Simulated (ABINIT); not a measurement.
## Run report: TaF3, geometry relaxation (part 3 of 3)

TaF3 (4 atoms in the cell); Kohn-Sham DFT of a periodic cell, PBE, PseudoDojo NC SR PBE v0.4.1 standard, no spin polarisation (ABINIT 10.8.3); cutoff 1142.88 eV, 5×5×5 k-mesh, fermi-dirac of 0.05 eV. The structure derives from an entry of the Crystallography Open Database.

Geometry of the input (Å; fractional positions):
```
3.9012  0.0000  0.0000
0.0000  3.9012  0.0000
0.0000  0.0000  3.9012
Ta 0.0000  0.0000  0.0000
F  0.0000  0.0000  0.5000
F  0.0000  0.5000  0.0000
F  0.5000  0.0000  0.0000
```

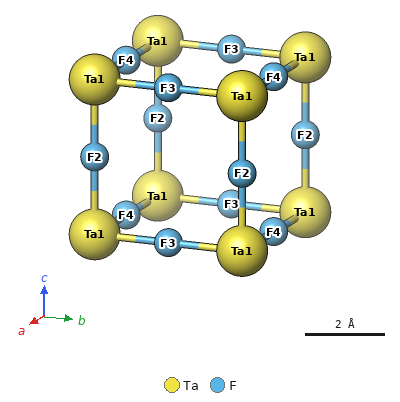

Figure 1. The geometry at step 2 of the log (ball-and-stick view of the cell of the calculation, seen slightly off an axis; atoms are numbered from 1 in the order of the input).

**What the program printed, continued**
```
--- !ResultsGS
iteration_state: {dtset: 1, itime: 4, icycle: 1, }
comment   : Summary of ground state results
lattice_vectors:
- [  7.7766258,   0.0000000,   0.0000000, ]
- [  0.0000000,   7.7766258,   0.0000000, ]
- [  0.0000000,   0.0000000,   7.7766258, ]
lattice_lengths: [   7.77663,    7.77663,    7.77663, ]
lattice_angles: [ 90.000,  90.000,  90.000, ] # degrees, (23, 13, 12)
lattice_volume:   4.7029851E+02
convergence: {deltae: -2.103E-12, res2:  2.852E-13, residm:  1.078E-06, diffor: null, }
etotal    :  -1.39164182E+02
entropy   :   0.00000000E+00
fermie    :   2.07858902E-01
cartesian_stress_tensor: # hartree/bohr^3
- [ -7.63074859E-06,   0.00000000E+00,   0.00000000E+00, ]
- [  0.00000000E+00,  -7.63074859E-06,   0.00000000E+00, ]
- [  0.00000000E+00,   0.00000000E+00,  -7.63074859E-06, ]
pressure_GPa:   2.2450E-01
xred      :
- [  0.0000E+00,   0.0000E+00,   0.0000E+00, Ta]
- [  0.0000E+00,   0.0000E+00,   5.0000E-01,  F]
- [  0.0000E+00,   5.0000E-01,   0.0000E+00,  F]
- [  5.0000E-01,   0.0000E+00,   0.0000E+00,  F]
cartesian_forces: # hartree/bohr
- [ -0.00000000E+00,  -0.00000000E+00,  -0.00000000E+00, ]
- [ -0.00000000E+00,  -0.00000000E+00,  -0.00000000E+00, ]
- [ -0.00000000E+00,  -0.00000000E+00,  -0.00000000E+00, ]
- [ -0.00000000E+00,  -0.00000000E+00,  -0.00000000E+00, ]
force_length_stats: {min:   0.00000000E+00, max:   0.00000000E+00, mean:   0.00000000E+00, }
...

 Integrated electronic density in atomic spheres:
 ------------------------------------------------
 Atom  Sphere_radius  Integrated_density
    1        2.00000          9.26377790
    2        2.00000          7.11782688
    3        2.00000          7.11782688
    4        2.00000          7.11782688

---OUTPUT-----------------------------------------------------------------------

 Cartesian coordinates (xcart) [bohr]
  0.00000000000000E+00  0.00000000000000E+00  0.00000000000000E+00
  0.00000000000000E+00  0.00000000000000E+00  3.88831288909107E+00
  0.00000000000000E+00  3.88831288909107E+00  0.00000000000000E+00
  3.88831288909107E+00  0.00000000000000E+00  0.00000000000000E+00
 Reduced coordinates (xred)
  0.00000000000000E+00  0.00000000000000E+00  0.00000000000000E+00
  0.00000000000000E+00  0.00000000000000E+00  5.00000000000000E-01
  0.00000000000000E+00  5.00000000000000E-01  0.00000000000000E+00
  5.00000000000000E-01  0.00000000000000E+00  0.00000000000000E+00
 Cartesian forces (fcart) [Ha/bohr]; max,rms= 0.00000E+00 0.00000E+00 (free atoms)
 -0.00000000000000E+00 -0.00000000000000E+00 -0.00000000000000E+00
 -0.00000000000000E+00 -0.00000000000000E+00 -0.00000000000000E+00
 -0.00000000000000E+00 -0.00000000000000E+00 -0.00000000000000E+00
 -0.00000000000000E+00 -0.00000000000000E+00 -0.00000000000000E+00
 Gradient of E wrt nuclear positions in reduced coordinates (gred)
  0.00000000000000E+00  0.00000000000000E+00  0.00000000000000E+00
  0.00000000000000E+00  0.00000000000000E+00  0.00000000000000E+00
  0.00000000000000E+00  0.00000000000000E+00  0.00000000000000E+00
  0.00000000000000E+00  0.00000000000000E+00  0.00000000000000E+00
 Scale of Primitive Cell (acell) [bohr]
  7.77662577818214E+00  7.77662577818214E+00  7.77662577818214E+00
 Real space primitive translations (rprimd) [bohr]
  7.77662577818214E+00  0.00000000000000E+00  0.00000000000000E+00
  0.00000000000000E+00  7.77662577818214E+00  0.00000000000000E+00
  0.00000000000000E+00  0.00000000000000E+00  7.77662577818214E+00
 Unitary Cell Volume (ucvol) [Bohr^3]=  4.70298508952546E+02
 Angles (23,13,12)= [degrees]
  9.00000000000000E+01  9.00000000000000E+01  9.00000000000000E+01
 Lengths [Bohr]
  7.77662577818214E+00  7.77662577818214E+00  7.77662577818214E+00
 Stress tensor in cartesian coordinates (strten) [Ha/bohr^3]
 -7.63074859024600E-06  0.00000000000000E+00  0.00000000000000E+00
  0.00000000000000E+00 -7.63074859025468E-06  0.00000000000000E+00
  0.00000000000000E+00  0.00000000000000E+00 -7.63074859025294E-06
 Total energy (etotal) [Ha]= -1.39164182485122E+02

 Difference of energy with previous step (new-old):
           Absolute (Ha)=-2.56443E-04
           Relative     =-1.84274E-06

--- Iteration: ( 5/50) Internal Cycle: (1/1)
--------------------------------------------------------------------------------

---SELF-CONSISTENT-FIELD CONVERGENCE--------------------------------------------

--- !BeginCycle
iteration_state: {dtset: 1, itime: 5, icycle: 1, }
solver: {iscf: 7, nstep: 80, nline: 4, wfoptalg: 0, }
tolerances: {tolvrs: 1.00E-12, }
...

     iter   Etot(hartree)      deltaE(h)  residm     vres2
 ETOT  1  -139.16399866190    -1.392E+02 2.950E-06 1.864E+00
 ETOT  2  -139.16400361083    -4.949E-06 9.173E-07 6.792E-01
 ETOT  3  -139.16416029445    -1.567E-04 7.190E-06 1.622E-01
 ETOT  4  -139.16418572279    -2.543E-05 8.345E-07 1.456E-02
 ETOT  5  -139.16418629033    -5.675E-07 1.284E-06 2.034E-04
 ETOT  6  -139.16418631465    -2.432E-08 1.584E-07 7.790E-06
 ETOT  7  -139.16418631513    -4.788E-10 1.235E-07 1.627E-07
 ETOT  8  -139.16418631512     1.143E-11 1.888E-08 2.952E-09
 ETOT  9  -139.16418631513    -1.270E-11 1.632E-08 9.749E-11
 ETOT 10  -139.16418631513     5.116E-13 2.912E-09 9.008E-13

 At SCF step   10       vres2   =  9.01E-13 < tolvrs=  1.00E-12 =>converged.

 Cartesian components of stress tensor (hartree/bohr^3)
  sigma(1 1)= -1.90259262E-07  sigma(3 2)=  0.00000000E+00
  sigma(2 2)= -1.90259262E-07  sigma(3 1)=  0.00000000E+00
  sigma(3 3)= -1.90259262E-07  sigma(2 1)=  0.00000000E+00

--- !ResultsGS
iteration_state: {dtset: 1, itime: 5, icycle: 1, }
comment   : Summary of ground state results
lattice_vectors:
- [  7.7820302,   0.0000000,   0.0000000, ]
- [  0.0000000,   7.7820302,   0.0000000, ]
- [  0.0000000,   0.0000000,   7.7820302, ]
lattice_lengths: [   7.78203,    7.78203,    7.78203, ]
lattice_angles: [ 90.000,  90.000,  90.000, ] # degrees, (23, 13, 12)
lattice_volume:   4.7127971E+02
convergence: {deltae:  5.116E-13, res2:  9.008E-13, residm:  2.912E-09, diffor: null, }
etotal    :  -1.39164186E+02
entropy   :   0.00000000E+00
fermie    :   2.06919871E-01
cartesian_stress_tensor: # hartree/bohr^3
- [ -1.90259262E-07,   0.00000000E+00,   0.00000000E+00, ]
- [  0.00000000E+00,  -1.90259262E-07,   0.00000000E+00, ]
- [  0.00000000E+00,   0.00000000E+00,  -1.90259262E-07, ]
pressure_GPa:   5.5976E-03
xred      :
- [  0.0000E+00,   0.0000E+00,   0.0000E+00, Ta]
- [  0.0000E+00,   0.0000E+00,   5.0000E-01,  F]
- [  0.0000E+00,   5.0000E-01,   0.0000E+00,  F]
- [  5.0000E-01,   0.0000E+00,   0.0000E+00,  F]
cartesian_forces: # hartree/bohr
- [ -0.00000000E+00,  -0.00000000E+00,  -0.00000000E+00, ]
- [ -0.00000000E+00,  -0.00000000E+00,  -0.00000000E+00, ]
- [ -0.00000000E+00,  -0.00000000E+00,  -0.00000000E+00, ]
- [ -0.00000000E+00,  -0.00000000E+00,  -0.00000000E+00, ]
force_length_stats: {min:   0.00000000E+00, max:   0.00000000E+00, mean:   0.00000000E+00, }
...

 Integrated electronic density in atomic spheres:
 ------------------------------------------------
 Atom  Sphere_radius  Integrated_density
    1        2.00000          9.26685251
    2        2.00000          7.11891513
    3        2.00000          7.11891513
    4        2.00000          7.11891513

---OUTPUT-----------------------------------------------------------------------

 Cartesian coordinates (xcart) [bohr]
  0.00000000000000E+00  0.00000000000000E+00  0.00000000000000E+00
  0.00000000000000E+00  0.00000000000000E+00  3.89101510927920E+00
  0.00000000000000E+00  3.89101510927920E+00  0.00000000000000E+00
  3.89101510927920E+00  0.00000000000000E+00  0.00000000000000E+00
 Reduced coordinates (xred)
  0.00000000000000E+00  0.00000000000000E+00  0.00000000000000E+00
  0.00000000000000E+00  0.00000000000000E+00  5.00000000000000E-01
  0.00000000000000E+00  5.00000000000000E-01  0.00000000000000E+00
  5.00000000000000E-01  0.00000000000000E+00  0.00000000000000E+00
 Cartesian forces (fcart) [Ha/bohr]; max,rms= 0.00000E+00 0.00000E+00 (free atoms)
 -0.00000000000000E+00 -0.00000000000000E+00 -0.00000000000000E+00
 -0.00000000000000E+00 -0.00000000000000E+00 -0.00000000000000E+00
 -0.00000000000000E+00 -0.00000000000000E+00 -0.00000000000000E+00
 -0.00000000000000E+00 -0.00000000000000E+00 -0.00000000000000E+00
 Gradient of E wrt nuclear positions in reduced coordinates (gred)
  0.00000000000000E+00  0.00000000000000E+00  0.00000000000000E+00
  0.00000000000000E+00  0.00000000000000E+00  0.00000000000000E+00
  0.00000000000000E+00  0.00000000000000E+00  0.00000000000000E+00
  0.00000000000000E+00  0.00000000000000E+00  0.00000000000000E+00
 Scale of Primitive Cell (acell) [bohr]
  7.78203021855840E+00  7.78203021855840E+00  7.78203021855840E+00
 Real space primitive translations (rprimd) [bohr]
  7.78203021855840E+00  0.00000000000000E+00  0.00000000000000E+00
  0.00000000000000E+00  7.78203021855840E+00  0.00000000000000E+00
  0.00000000000000E+00  0.00000000000000E+00  7.78203021855840E+00
 Unitary Cell Volume (ucvol) [Bohr^3]=  4.71279705853858E+02
 Angles (23,13,12)= [degrees]
  9.00000000000000E+01  9.00000000000000E+01  9.00000000000000E+01
 Lengths [Bohr]
  7.78203021855840E+00  7.78203021855840E+00  7.78203021855840E+00
 Stress tensor in cartesian coordinates (strten) [Ha/bohr^3]
 -1.90259261516508E-07  0.00000000000000E+00  0.00000000000000E+00
  0.00000000000000E+00 -1.90259261514773E-07  0.00000000000000E+00
  0.00000000000000E+00  0.00000000000000E+00 -1.90259261516508E-07
 Total energy (etotal) [Ha]= -1.39164186315128E+02

 Difference of energy with previous step (new-old):
           Absolute (Ha)=-3.83001E-06
           Relative     =-2.75215E-08

 At Broyd/MD step   5, gradients are converged :
  max grad (force/stress) = 1.9026E-05 < tolmxf= 2.0000E-05 ha/bohr (free atoms)

================================================================================

 ----iterations are completed or convergence reached----

 Mean square residual over all n,k,spin=   26.406E-12; max=  29.115E-10
 reduced coordinates (array xred) for    4 atoms
       0.000000000000      0.000000000000      0.000000000000
       0.000000000000      0.000000000000      0.500000000000
       0.000000000000      0.500000000000      0.000000000000
       0.500000000000      0.000000000000      0.000000000000
 rms dE/dt=  0.0000E+00; max dE/dt=  0.0000E+00; dE/dt below (all hartree)
    1       0.000000000000      0.000000000000      0.000000000000
    2       0.000000000000      0.000000000000      0.000000000000
    3       0.000000000000      0.000000000000      0.000000000000
    4       0.000000000000      0.000000000000      0.000000000000

 cartesian coordinates (angstrom) at end:
    1      0.00000000000000     0.00000000000000     0.00000000000000
    2      0.00000000000000     0.00000000000000     2.05903652171293
    3      0.00000000000000     2.05903652171293     0.00000000000000
    4      2.05903652171293     0.00000000000000     0.00000000000000

 cartesian forces (hartree/bohr) at end:
    1     -0.00000000000000    -0.00000000000000    -0.00000000000000
    2     -0.00000000000000    -0.00000000000000    -0.00000000000000
    3     -0.00000000000000    -0.00000000000000    -0.00000000000000
    4     -0.00000000000000    -0.00000000000000    -0.00000000000000
 frms,max,avg= 0.0000000E+00 0.0000000E+00   0.000E+00  0.000E+00  0.000E+00 h/b

 cartesian forces (eV/Angstrom) at end:
    1     -0.00000000000000    -0.00000000000000    -0.00000000000000
    2     -0.00000000000000    -0.00000000000000    -0.00000000000000
    3     -0.00000000000000    -0.00000000000000    -0.00000000000000
    4     -0.00000000000000    -0.00000000000000    -0.00000000000000
 frms,max,avg= 0.0000000E+00 0.0000000E+00   0.000E+00  0.000E+00  0.000E+00 e/A
 length scales=  7.782030218558  7.782030218558  7.782030218558 bohr
              =  4.118073043426  4.118073043426  4.118073043426 angstroms
 Fermi (or HOMO) energy (hartree) =   0.20692   Average Vxc (hartree)=  -0.31060
 Eigenvalues (hartree) for nkpt=  10  k points:
 kpt#   1, nband= 21, wtk=  0.00800, kpt=  0.0000  0.0000  0.0000 (reduced coord)
  -2.37729   -1.14900   -1.14900   -1.14900   -0.80768   -0.79764   -0.79764   -0.13316
  -0.13316   -0.13316   -0.09253   -0.09253   -0.09253   -0.08981   -0.08981   -0.08981
   0.17494    0.17494    0.17494    0.20394    0.27540
      occupation numbers for kpt#   1
   2.00000    2.00000    2.00000    2.00000    2.00000    2.00000    2.00000    2.00000
   2.00000    2.00000    2.00000    2.00000    2.00000    2.00000    2.00000    2.00000
   2.00000    2.00000    2.00000    1.67058    0.00000
 prteigrs : prtvol=0 or 1, do not print more k-points.

--- !EnergyTerms
iteration_state     : {dtset: 1, itime: 5, icycle: 1, }
comment             : Components of total free energy in Hartree
kinetic             :  6.57776168892707E+01
hartree             :  4.89171564196453E+01
xc                  : -3.13722404640788E+01
Ewald energy        : -7.19752006112467E+01
psp_core            :  2.61990300285338E+00
local_psp           : -1.49945815272316E+02
non_local_psp       : -3.18463212815615E+00
internal            : -1.39163212164028E+02
'-kT*entropy'       : -9.74151100276368E-04
total_energy        : -1.39164186315128E+02
total_energy_eV     : -3.78685042542862E+03
band_energy         : -1.82581556380025E+01
...

 Cartesian components of stress tensor (hartree/bohr^3)
  sigma(1 1)= -1.90259262E-07  sigma(3 2)=  0.00000000E+00
  sigma(2 2)= -1.90259262E-07  sigma(3 1)=  0.00000000E+00
  sigma(3 3)= -1.90259262E-07  sigma(2 1)=  0.00000000E+00

-Cartesian components of stress tensor (GPa)         [Pressure=  5.5976E-03 GPa]
- sigma(1 1)= -5.59762073E-03  sigma(3 2)=  0.00000000E+00
- sigma(2 2)= -5.59762073E-03  sigma(3 1)=  0.00000000E+00
- sigma(3 3)= -5.59762073E-03  sigma(2 1)=  0.00000000E+00

== END DATASET(S) ==============================================================
================================================================================

 -outvars: echo values of variables after computation  --------
            acell      7.7820302186E+00  7.7820302186E+00  7.7820302186E+00 Bohr
           etotal     -1.3916418632E+02
            fcart     -0.0000000000E+00 -0.0000000000E+00 -0.0000000000E+00
                      -0.0000000000E+00 -0.0000000000E+00 -0.0000000000E+00
                      -0.0000000000E+00 -0.0000000000E+00 -0.0000000000E+00
                      -0.0000000000E+00 -0.0000000000E+00 -0.0000000000E+00
           strten     -1.9025926152E-07 -1.9025926151E-07 -1.9025926152E-07
                       0.0000000000E+00  0.0000000000E+00  0.0000000000E+00
           xangst      0.0000000000E+00  0.0000000000E+00  0.0000000000E+00
                       0.0000000000E+00  0.0000000000E+00  2.0590365217E+00
                       0.0000000000E+00  2.0590365217E+00  0.0000000000E+00
                       2.0590365217E+00  0.0000000000E+00  0.0000000000E+00
             xred      0.0000000000E+00  0.0000000000E+00  0.0000000000E+00
                       0.0000000000E+00  0.0000000000E+00  5.0000000000E-01
                       0.0000000000E+00  5.0000000000E-01  0.0000000000E+00
                       5.0000000000E-01  0.0000000000E+00  0.0000000000E+00
 Calculation completed.
```

**Trajectory as extended XYZ (Å, eV, eV/Å), 5 frames, from step=0 to step=4**
```
4
Lattice="3.9012 0.0000 0.0000 0.0000 3.9012 0.0000 0.0000 0.0000 3.9012" Properties=species:S:1:pos:R:3:forces:R:3 step=0 energy=-3786.15694
Ta    0.0000    0.0000    0.0000    0.0000   0.0000   0.0000
F     0.0000    0.0000    1.9506    0.0000   0.0000   0.0000
F     0.0000    1.9506    0.0000    0.0000   0.0000   0.0000
F     1.9506    0.0000    0.0000    0.0000   0.0000   0.0000
4
Lattice="3.9994 0.0000 0.0000 0.0000 3.9994 0.0000 0.0000 0.0000 3.9994" Properties=species:S:1:pos:R:3:forces:R:3 step=1 energy=-3786.66061
Ta    0.0000    0.0000    0.0000    0.0000   0.0000   0.0000
F     0.0000    0.0000    1.9997    0.0000   0.0000   0.0000
F     0.0000    1.9997    0.0000    0.0000   0.0000   0.0000
F     1.9997    0.0000    0.0000    0.0000   0.0000   0.0000
4
Lattice="4.0942 0.0000 0.0000 0.0000 4.0942 0.0000 0.0000 0.0000 4.0942" Properties=species:S:1:pos:R:3:forces:R:3 step=2 energy=-3786.84334
Ta    0.0000    0.0000    0.0000    0.0000   0.0000   0.0000
F     0.0000    0.0000    2.0471    0.0000   0.0000   0.0000
F     0.0000    2.0471    0.0000    0.0000   0.0000   0.0000
F     2.0471    0.0000    0.0000    0.0000   0.0000   0.0000
4
Lattice="4.1152 0.0000 0.0000 0.0000 4.1152 0.0000 0.0000 0.0000 4.1152" Properties=species:S:1:pos:R:3:forces:R:3 step=3 energy=-3786.85032
Ta    0.0000    0.0000    0.0000    0.0000   0.0000   0.0000
F     0.0000    0.0000    2.0576    0.0000   0.0000   0.0000
F     0.0000    2.0576    0.0000    0.0000   0.0000   0.0000
F     2.0576    0.0000    0.0000    0.0000   0.0000   0.0000
4
Lattice="4.1181 0.0000 0.0000 0.0000 4.1181 0.0000 0.0000 0.0000 4.1181" Properties=species:S:1:pos:R:3:forces:R:3 step=4 energy=-3786.85043
Ta    0.0000    0.0000    0.0000    0.0000   0.0000   0.0000
F     0.0000    0.0000    2.0590    0.0000   0.0000   0.0000
F     0.0000    2.0590    0.0000    0.0000   0.0000   0.0000
F     2.0590    0.0000    0.0000    0.0000   0.0000   0.0000
```

**Key numbers**

| quantity | value |
| --- | --- |
| outcome | converged |
| space group (tolerance 0.01 Å) | Pm-3m (221) |
| electrons treated | 34 |
| free energy | −3786.8504 eV |
| Fermi energy | 5.631 eV |
| gap on the k-point mesh | none (metallic) |
| pressure | 0.01 GPa |
| final volume | 69.84 Å³ |
| largest force (length of the vector) at the end | under 0.001 eV/Å |
| final cell | a = 4.118 Å, b = 4.118 Å, c = 4.118 Å, α = 90.00°, β = 90.00°, γ = 90.00° |
| hardware | 1 thread of Intel Xeon @ 2.50GHz (Skylake/Cascade Lake), 32 GiB of memory available, shared host |
| wall time | 6.4 min |
| peak memory | 0.11 GiB |

**Notes**

Spin–orbit coupling is left out, which matters for Ta.
